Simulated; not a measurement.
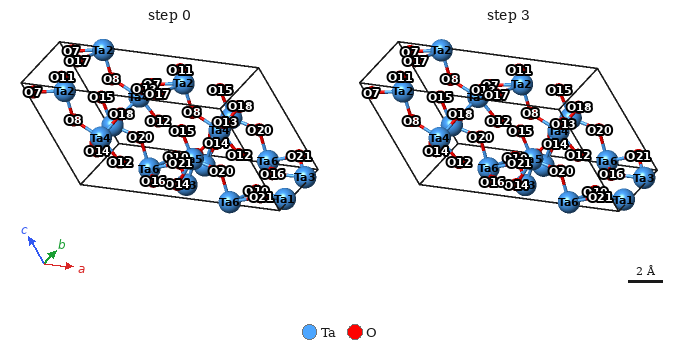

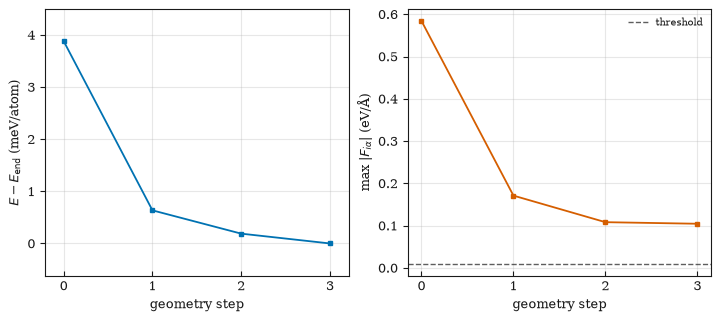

First and last geometry of a relaxation of crystalline Ta2O5 (set up in Cm), with the history of the run. The picture is a ball-and-stick view of the conventional cell (2 times the calculation's cell), seen from a free direction. Lengths and directions refer to the drawn axes.

Case: volume × 0.97, shape and atoms relaxed.

Method: DFT r2SCAN, scalar-relativistic, plane waves, PAW. Set-up: plane-wave cutoff 500 eV; k-point mesh 4 × 4 × 4; occupations gaussian; smearing width 0.02 eV; no spin polarisation; cell relaxed at fixed volume; force threshold 0.01 eV/Å; at most 30 steps.

What do the curves and the structures tell?

Answer. The run was cut off at its time limit before it had confirmed the relaxation, so the last structure need not be the relaxed one. The atom that moves furthest relative to the cell is an O atom (0.064 Å roughly along [1 0 1]). By element the largest moves are O 0.064 Å, Ta 0.041 Å. The drawn cell changes at constant volume: a 12.518 → 12.528 Å (+0.1 %), b 6.918 → 6.927 Å (+0.1 %), c 7.077 → 7.091 Å (+0.2 %), β 121.8° → 122.2°. Near-neighbour distances that change, for instance: Ta–Ta 3.247 → 3.270 Å, O–Ta 1.939 → 1.960 Å, O–Ta 1.999 → 2.018 Å, O–Ta 1.835 → 1.853 Å. The space group stays Cm (No. 8). Over 3 geometry steps the energy falls by 3.9 meV per atom. Largest force component: 0.58 eV/Å at the start, 0.1 eV/Å at the end. Pressure: 8.25 GPa at the start and 4.98 GPa at the end.

```
step  E − E(0), meV/atom  largest force component, eV/Å  pressure, GPa
   0                0.00                         0.5843           8.25
   1               -3.25                         0.1710           5.26
   2               -3.69                         0.1082           5.16
   3               -3.88                         0.1045           4.98
```

Run time: the r2SCAN fixed-volume relaxation behind this (21 atoms in its input) was stopped at its time limit after 6.1 min of wall time on 4 threads of Intel Xeon at 2.5 GHz (Skylake/Cascade Lake), with a peak memory of 1.8 GiB. Launch command: `dft run input.yaml --threads 4 --pin off --max-ram 10240MiB --backend cpu --events-out ev --progress --plain --runs-dir out`. The host was shared, so the time is rough. The program was a development build.
